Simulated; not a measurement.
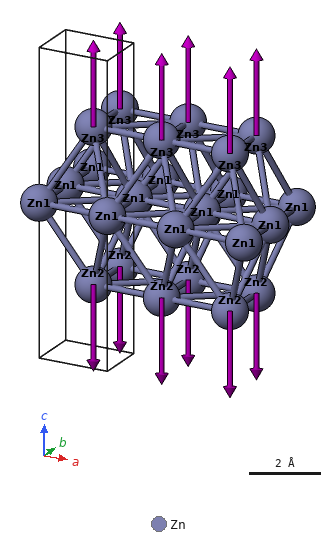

A relaxation of a crystal of Zn (set up in P-6m2) (coarse preliminary run). The starting structure is drawn; purple arrows show the displacements (the part carried along by the change of the cell is left out), 5 times their true length.

A ball-and-stick model of the cell of the calculation, repeated 3 × 2 × 1 with one cell outlined, seen slightly off an axis.

Case: 2 of 2 Li taken out, relaxed.

All numbers below come from DFT PBE, scalar-relativistic, plane waves, PAW. Set-up: plane-wave cutoff 420 eV; k-point mesh 6 × 6 × 2; occupations gaussian; smearing width 0.1 eV; no spin polarisation; cell and atoms relaxed; force threshold 0.0325 eV/Å; at most 70 steps.

**What did the optimiser do to the structure, and how much energy did it gain?**

The largest moves relative to the cell, 0.50 Å, are those of Zn2 and Zn3. Zn2 goes along −c. The volume changes by −15.8 %, with a = b 2.766 → 2.580 Å (−6.7 %), c 8.948 → 8.655 Å (−3.3 %). Some distances before and after: Zn1–Zn2 2.776 → 3.084 Å, Zn1–Zn1 2.766 → 2.580 Å. The space group stays P-6m2 (No. 187). After 6 accepted moves (8 points after the start) the energy has fallen by 150 meV per atom. Largest force component: 0.27 eV/Å at the start, 0.0048 eV/Å at the end. Pressure: −2.86 GPa at the start and 0.03 GPa at the end. At 2 points the geometry stayed and the basis and grid were re-selected for the new cell (energy shift of 1.3 meV per atom at most each time).

Limits of the set-up: the k-point mesh may be coarse for a cell with partly filled bands.

Run time: the PBE cell relaxation behind this (3 atoms in its input) took 9.9 s of wall time on 2 threads of Arm Neoverse V1, with a peak memory of 0.3 GiB. The command was `dft run input.yaml --threads 2 --pin off --max-ram 5120MiB --backend cpu --events-out ev --progress --plain --runs-dir out`. The host was shared, so the time is rough. The program was a development build.
